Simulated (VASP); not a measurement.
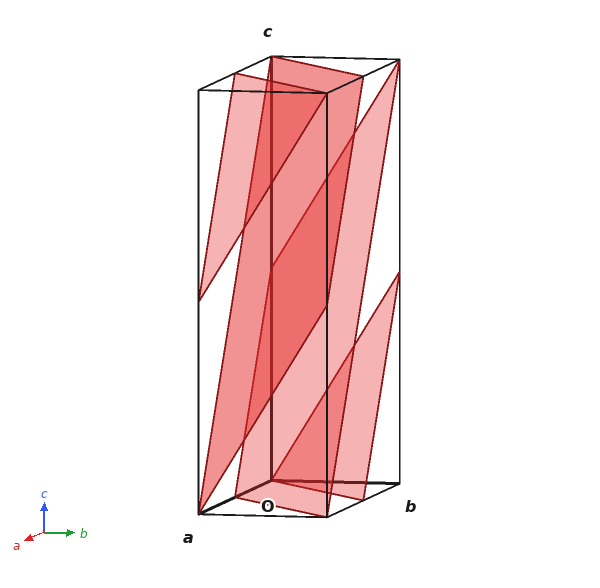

Every member of one family of equally spaced planes, hx + ky + lz = a whole number, that cuts the unit cell is shaded (one member passes through the origin O). Crystal: Hf2S, a cell listed in the Materials Project, as set up for an electronic-structure calculation. Geometry calculated from the standardised cell; symmetry tolerance 0.002 Å.

a = 3.374 Å, b = 3.374 Å, c = 11.717 Å, α = 90.00°, β = 90.00°, γ = 120.00°.

### Index the planes.

(2 −1 2), in four indices (2 −1 −1 2); the opposite sign names the same planes. The member next to the origin meets the axes a at 1/2, b at −1, c at 1/2.

### What is the spacing?

d = 1.621 Å.

### The space group is No. 194, P6₃/mmc. How many reflections hkl are equivalent to this one (itself included), and does it occur?

12 reflections are equivalent in the Laue class 6/mmm. The space group allows the reflection.

The PBE single point behind this (6 atoms in its input) took 1.7 min on one MPI rank of Intel Xeon 6975P-C (Granite Rapids). Launch command: `mpirun -np 1 vasp_std > vasp.out`. The host was shared with other jobs.
